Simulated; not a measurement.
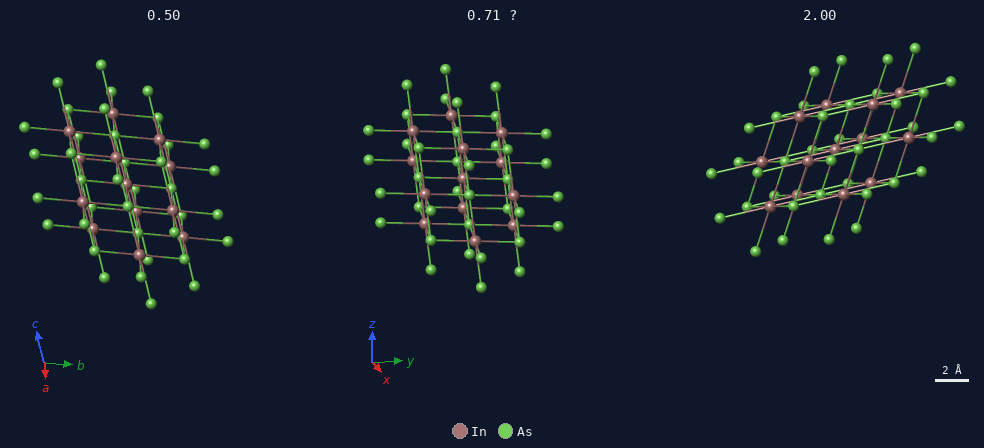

Crystalline InAs (Fm-3m): the ratio of the cell's length along [111] to its lengths across, counted as 1 for the reference, is changed at fixed volume (a trigonal path), with the atoms kept at their fractional coordinates. x, y and z are the Cartesian axes of the input. Style: ball-and-stick. Shown: the conventional cell (4 times the calculation's cell), slightly off an axis. Lengths and directions refer to the drawn axes.

Theory: DFT PBEsol, scalar-relativistic, plane waves, PAW. (plane-wave cutoff 420 eV; k-point mesh 16 × 16 × 16; occupations gaussian; smearing width 0.15 eV; no spin polarisation). Energies (free energies at the smearing named) are counted from the cell as listed in its source, which wasn't relaxed.

| axial ratio over its reference value | E − E(ref) (meV/atom) |
| --- | --- |
| 0.50 | 247 |
| 0.60 | 252 |
| 0.71 | ? |
| 1.00 | 0 |
| 1.41 | 240 |
| 2.00 | 336 |

Question: Estimate the missing energy from the other rows, and compare with the calculation.

Answer: A straight line between the two neighbours gives 183 meV/atom. A cubic through the four nearest rows (0.50, 0.60, 1.00, 1.41) gives, with Lagrange weights, (−0.4908)(247) + (1.3157)(252) + (0.1972)(0) + (−0.0222)(240) = 205 meV/atom. The calculation gives 191 meV/atom, so the cubic is 14 meV/atom too high and the straight line 8 meV/atom too low, as the curve bends downwards here.

The whole profile:

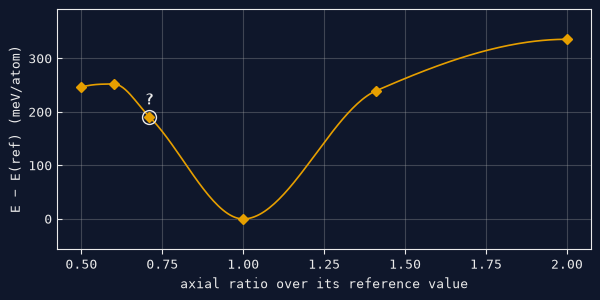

Run times: 6 of the runs behind this (PBEsol single point; inputs of 2 atoms) took 12 to 37 s of wall time each (median 32 s), on one thread (processor not recorded). The program was a development build.
